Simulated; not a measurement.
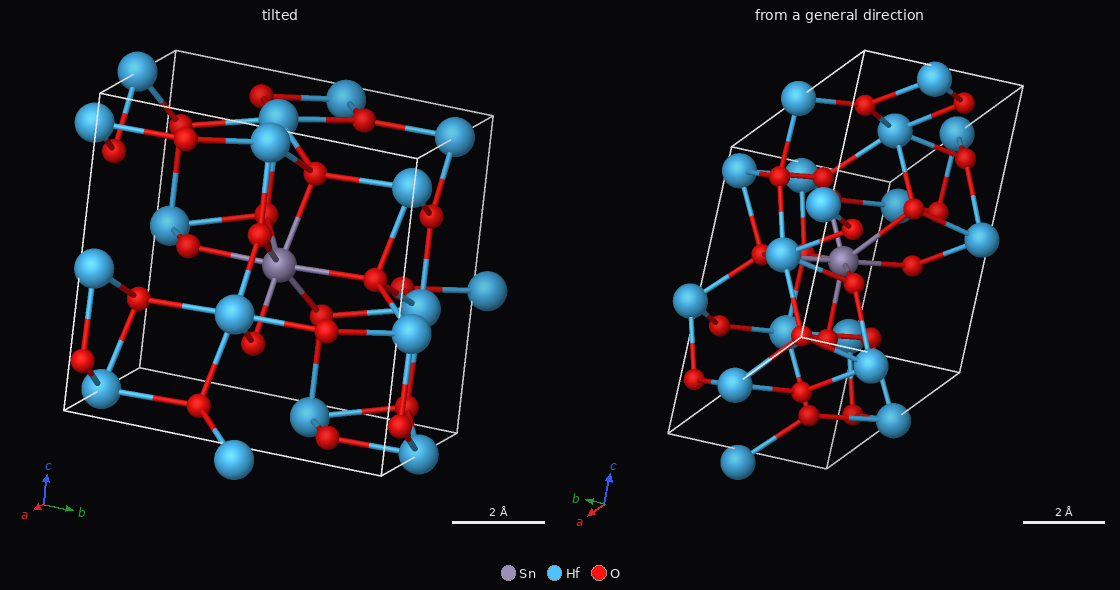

We look at a ball-and-stick model of the crystal slightly off an axis and from a general direction. Atoms at the boundary of the supercell (the box) are drawn once for each face, edge or corner they touch. The host is HfO2, in a cell of 24 sites, and the cell is neutral.

Describe the defect.

Answer. Tin on a hafnium site (a substitutional impurity). It is bonded to seven O at about 2.1 to 2.4 Å. Some metal-metal contacts may not be counted.

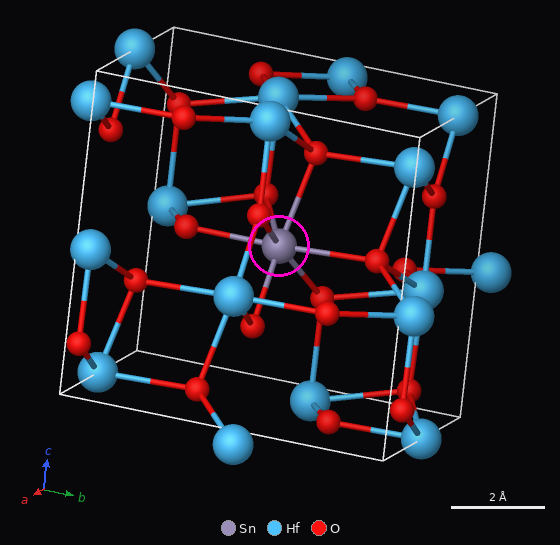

The same cell with a ring at the defect's site.

The atoms were relaxed in the host's cell with the program, DFT PBE, scalar-relativistic, plane waves, PAW.

The PBE relaxation behind this (24 atoms in its input) took 14 s of wall time on 8 threads of Intel Xeon 6975P-C (Granite Rapids), with a peak memory of 1.3 GiB. The machine was shared with other jobs. The program was a development build.
